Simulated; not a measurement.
Single-point calculation of LaCuNi4 (part 2 of 2)

LaCuNi4 (6 atoms in the cell); DFT r2SCAN, scalar-relativistic, plane waves, PAW, spin-polarised; cutoff 500 eV, 9×9×8 k-mesh, Gaussian smearing of 0.05 eV, collinear spins. The structure derives from a Materials Project entry.

Geometry of the input (Å; fractional positions):
```
4.9924  0.0000  0.0000
-2.4962  4.3235  0.0000
0.0000  0.0000  3.9397
La 0.6667  0.3333  0.0000
Cu 0.0000  0.0000  0.0000
Ni 0.3333  0.6667  0.0000
Ni 0.6647  0.8324  0.5000
Ni 0.1676  0.8324  0.5000
Ni 0.1676  0.3353  0.5000
```

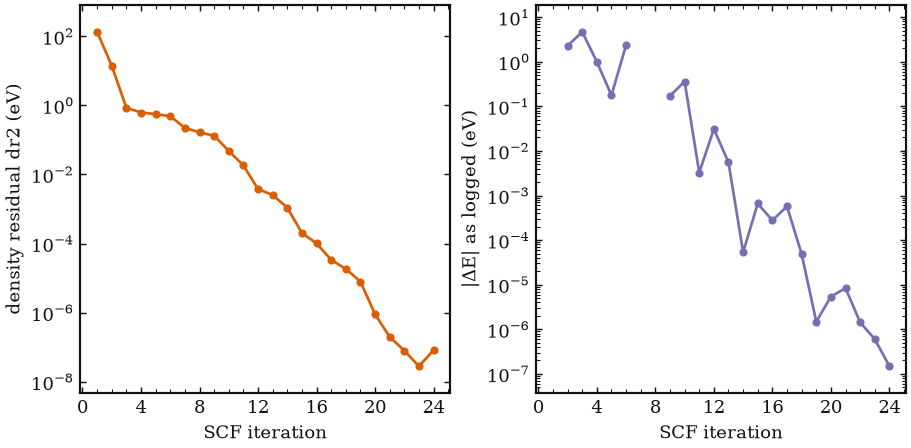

Figure 1. Convergence of the self-consistent field: density residual dr2 and size of the energy change against the SCF iteration. The residual comes down, with one marked jump up, by a factor of about 3, at step 24.

```
this state was not tested for a lower state beside it, because the mixer in use, unlike msr1, does not test its closes by its own steps (another_mixer; see scf.mixing.algorithm and scf.lower_state_search)
SCF converged after 24 iterations
Magnetization: 1.0387 μB (51.5193 up, 50.4807 down)
Absolute magnetization: 1.7406 μB (∫|ρ↑−ρ↓|, with the PAW one-centre terms)
Spin contamination: 0.0571 ħ² per cell (⟨S²⟩ above its minimum at these occupations)
Per-site moments (μB) at R_I (Å): [(-0.05786028395106049, 1.1889648100295616), (0.011273168253479474, 1.008870962796242), (0.34002996841267163, 1.0047647055544873), (0.3331585560389031, 1.0047647055544873), (0.3331585560389032, 1.0047647055544875), (0.3331585560389036, 1.0047647055544875)]
Free energy (F): -36278.422717 eV
Harris-Foulkes:  -36278.422717 eV  (|F-HF|=1.89e-8)
Internal energy: -36278.417989 eV  (E = F + TS)
E sigma→0 (E₀):  -36278.420353 eV
Entropy (-TS):   -0.004729 eV (-0.788 meV/atom)
Fermi energy:    16.321978 eV
--- Per-component energies (eV) ---
  E_band       = -1724.774608
  E_kinetic    = 1629.716953
  E_local      = -21943.165430  (includes V_loc(G=0)·N_el)
  E_nonlocal   = 3053.078299
  E_hartree    = 9521.626047
  E_xc         = -532.321809
  E_vxc        = -755.334226  (∫ρ·V_xc dr)
  E_paw        = -13696.953696  (= ΣΔE_a)
  E_vpaw       = -2804.760743  (= ΣTr[D̂ρ^β])
  E_aug_tail   = 0.001075  (compensation charges beyond the density's cutoff)
  E_vtau       = 52.439343  (kinetic-family band-sum trace: ∫τ·v_τ [+ j·A + Jᵃ·Aᵃ] dr)
  E_ewald      = -14308.966558
  E_core_change = -1.432870  (= ΣΔE_core)
  E_smearing   = -0.004729  (= −TS)
  E_closure    = -0.000000  (closes the sum)
  Σ components = -36278.422717   (vs F -36278.422717, Δ=0.00e0)
--- Forces (eV/Å), atoms counted from 1 ---
  atom   1  La    -0.00000000    -0.00000000     0.00000000
  atom   2  Cu    -0.00000000    -0.00000000     0.00000000
  atom   3  Ni     0.00000000     0.00000000     0.00000000
  atom   4  Ni     0.02859019     0.01650656     0.00000000
  atom   5  Ni    -0.02859019     0.01650656     0.00000000
  atom   6  Ni    -0.00000000    -0.03301311     0.00000000
  max |Σ_I F_I| component: 1.62e-17 eV/Å
--- Stress (GPa, compression-positive) ---
        0.498592       0.000000       0.000000
        0.000000       0.498592       0.000000
        0.000000       0.000000       0.006990
  P = ⅓ Tr σ = 0.3347 GPa (3.347 kbar)
--- Band table (eV; the first three rows and the last of 120) ---
  k-point 0 ↑: bands = ["-100.4110", "-90.5807", "-90.5520", "-90.5443", "-90.5443", "-56.2284", "-56.2269", "-56.2269", "-49.7256", "-49.6636", "-49.5438", "-49.5438", "-49.4698", "-49.4698", "-49.4590", "-49.3877", "-49.3877", "-49.3560", "-49.3560", "-49.3097", "-16.6975", "-0.2231", "-0.2231", "0.1292", "8.3351", "11.7580", "12.3462", "12.3462", "12.4688", "12.4688", "12.8588", "12.9584", "12.9584", "12.9690", "12.9954", "13.4034", "13.4034", "13.9240", "13.9240", "14.5384", "14.6796", "14.6796", "15.0466", "15.0466", "15.1647", "15.2670", "15.2670", "15.7834", "15.7834", "16.0152", "16.3056", "17.4350", "17.4350", "17.6855", "18.2346", "18.6207", "18.6207", "19.6635", "19.6750", "19.6750", "20.1792", "20.3656", "20.4960", "20.4960", "21.1941", "21.1941"]
  k-point 1 ↑: bands = ["-100.4110", "-90.5798", "-90.5529", "-90.5443", "-90.5443", "-56.2284", "-56.2269", "-56.2269", "-49.7310", "-49.6548", "-49.5433", "-49.5433", "-49.4734", "-49.4734", "-49.4624", "-49.3846", "-49.3846", "-49.3561", "-49.3561", "-49.3097", "-16.6913", "-0.2155", "-0.2155", "0.0372", "8.5302", "11.7859", "12.2732", "12.2732", "12.4741", "12.5962", "12.5962", "12.9311", "12.9311", "13.0174", "13.5141", "13.5141", "13.5248", "13.9475", "13.9475", "14.5166", "14.6791", "14.6791", "15.0806", "15.0806", "15.1535", "15.2804", "15.2804", "15.6431", "15.6431", "16.0153", "16.3320", "16.8217", "17.3305", "17.3305", "18.2690", "18.2690", "18.6701", "19.6616", "19.6616", "19.6768", "20.0514", "20.0514", "20.1176", "20.4390", "22.2211", "22.2211"]
  k-point 2 ↑: bands = ["-100.4110", "-90.5772", "-90.5555", "-90.5443", "-90.5443", "-56.2283", "-56.2269", "-56.2269", "-49.7408", "-49.6363", "-49.5418", "-49.5418", "-49.4816", "-49.4816", "-49.4714", "-49.3778", "-49.3778", "-49.3561", "-49.3561", "-49.3097", "-16.6764", "-0.1972", "-0.1972", "-0.1755", "9.0836", "11.8175", "12.1005", "12.1815", "12.1815", "12.8452", "12.8452", "12.9423", "12.9423", "13.3228", "13.6239", "13.6239", "13.8647", "14.1083", "14.1083", "14.6063", "14.6520", "14.6520", "15.1267", "15.1690", "15.1690", "15.2883", "15.2883", "15.3643", "15.3643", "15.4655", "16.0154", "16.4593", "17.0054", "17.0054", "17.5808", "17.5808", "19.1572", "19.6271", "19.6271", "19.7083", "19.8599", "19.8599", "19.9077", "20.8554", "23.7590", "23.7590"]
  k-point 59 ↓: bands = ["-100.3696", "-90.0035", "-90.0003", "-89.9990", "-89.9910", "-56.1946", "-56.1946", "-56.1721", "-49.0602", "-48.9802", "-48.9796", "-48.9746", "-48.9473", "-48.9220", "-48.9116", "-48.8854", "-48.8750", "-48.8722", "-48.8550", "-48.8517", "-16.6922", "-0.4740", "-0.3033", "-0.3012", "11.3422", "11.4877", "12.0156", "12.0326", "12.4623", "12.7007", "12.8997", "13.1672", "13.2608", "13.7461", "13.7722", "13.9145", "14.1315", "14.4310", "14.5356", "14.6978", "14.8904", "15.0002", "15.0200", "15.0572", "15.1206", "15.1779", "15.2544", "15.4951", "15.7380", "15.7996", "16.3431", "16.9129", "16.9200", "17.1542", "18.4364", "19.3281", "19.3774", "19.4794", "19.6508", "19.7366", "19.7734", "19.9641", "20.6552", "20.8610", "21.0109", "21.0253"]
--- Löwdin populations: 6 sites ---
  site symbol       q [e]    m [muB]
     0     La     11.3719    -0.1766
     1     Cu     18.6396     0.0156
     2     Ni     17.7395     0.3364
     3     Ni     17.7866     0.3204
     4     Ni     17.7866     0.3204
     5     Ni     17.7866     0.3204
  spilling = 0.008717 (of n_electrons = 102.000000)
--- Bader charges: 6 sites ---
  site symbol  charge [e]  shift [e]    m [muB]
     0     La      1.4613     0.0000    -0.1047
     1     Cu     -0.2240     0.0005    -0.0156
     2     Ni     -0.3011     0.0001     0.2991
     3     Ni     -0.3120     0.0002     0.2866
     4     Ni     -0.3121     0.0002     0.2866
     5     Ni     -0.3120     0.0002     0.2866
  estimated error of the sums over rays = 8.3e-4 e
```

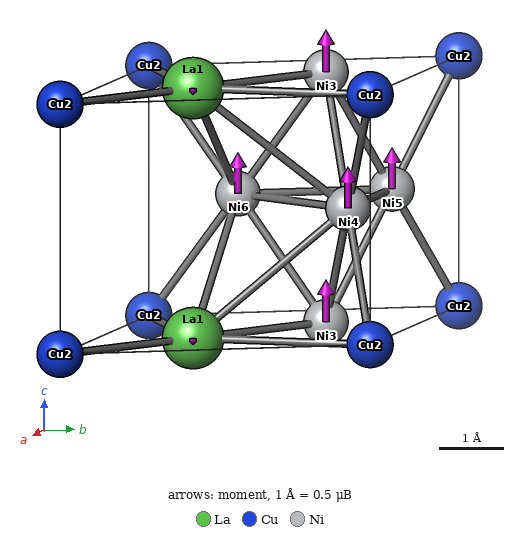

Figure 2. Magnetic moments of the sites as pink arrows (ball-and-stick view of the cell of the calculation, seen slightly off an axis; atoms are numbered from 1 in the order of the input); small moments hardly show. The run is collinear, so the axis drawn is arbitrary. Site moments: Ni3 (0.34 μB); Ni4, Ni5, Ni6 (0.33 μB); La1 (−0.06 μB). They are counted near the atoms and needn't add up to the moment of the cell.

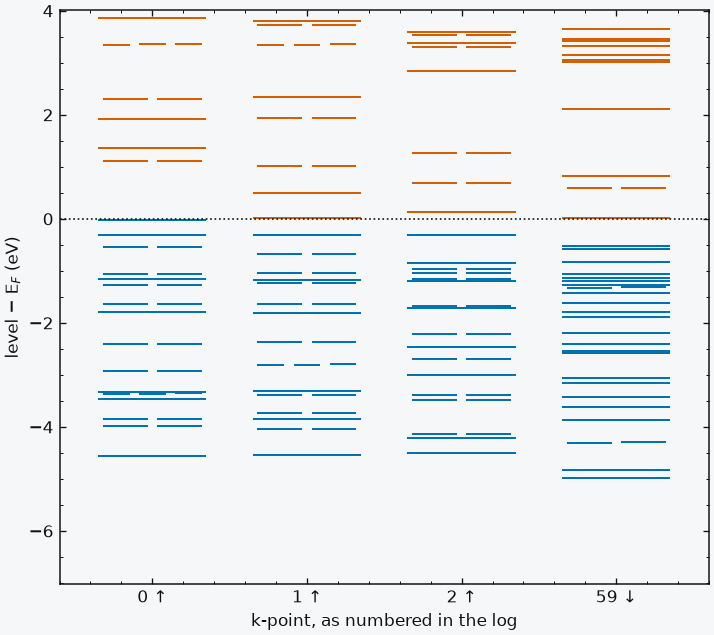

Figure 3. Kohn–Sham levels near the Fermi level (dotted) at the few k-points that the log prints; levels within 0.02 eV of each other stand side by side. The system is metallic on the full mesh.

### Results in brief

```tsv
quantity	value
outcome	converged
space group (tolerance 0.01 Å)	P-6m2 (187)
electrons treated	102
free energy	−36278.4227 eV
Fermi energy	16.322 eV
gap on the k-point mesh	none (metallic)
net moment of the cell	1.04 μB
integrated absolute moment	1.74 μB
pressure	0.33 GPa
largest force (length of the vector)	0.033 eV/Å
wall time	7.6 min (CPU time 15 min)
peak memory	1 GiB
```

Warnings of the run: no lower state was ruled out.

Hardware: 2 threads of Arm Neoverse N1. The host was shared, and the program was a development build.
